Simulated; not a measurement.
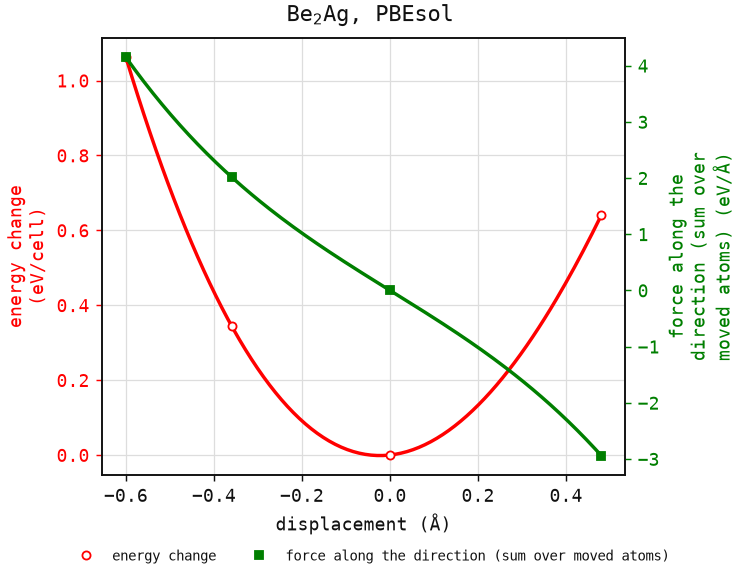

Calculation: one atom of a crystal moved along a line, all else fixed, by plane-wave density functional theory with PAW datasets, free energies less that of the undisturbed cell; scalar-relativistic. Level: PBEsol, no spin polarisation.

- wave cutoff: 420 eV
- k mesh: 14×14×14
- occupations: Gaussian
- smearing width: 0.15 eV
- k shift: (0, 0, 0) (mesh steps)
- start: relaxed
- moved atom: 1
- direction: (0.9045, −0.3015, −0.3015) (Cartesian unit vector)

Starting cell:
```xyz
6
Lattice="0.0000 3.1702 3.1702 3.1702 0.0000 3.1702 3.1702 3.1702 0.0000" Properties=species:S:1:pos:R:3 pbc="T T T"
Be    0.7925    0.7925    0.7925
Be    0.7925    2.3776    2.3776
Be    2.3776    2.3776    0.7925
Be    2.3776    0.7925    2.3776
Ag    3.1702    3.1702    3.1702
Ag    4.7552    4.7552    4.7552
```

Figure. Energy change and force along the direction (sum over moved atoms) against displacement for Be₂Ag, space group Fd-3m (No. 227).

The energy rises on both sides of the starting structure, which is therefore the lowest of these points. The energy change is 1.06 eV/cell at displacement −0.60 Å and 0.64 eV/cell at 0.48 Å; the lowest computed point is at displacement 0.00 Å (0.00 eV/cell), and no other minimum shows. The force along the direction (sum over moved atoms) falls from 4.15 eV/Å at displacement −0.60 Å to −2.94 eV/Å at 0.48 Å, and changes sign near 0.00 Å.

Timing: 4 of the runs behind this (PBEsol single point; inputs of 6 atoms) took 7.2 s to 1.8 min of wall time each, on one thread of Arm Neoverse V2. Launch command: `dft run input.yaml --threads 1 --pin off --max-ram 2560MiB --backend cpu --events-out ev --progress --plain --runs-dir out`. The hosts were shared with other jobs. The program was a development build.
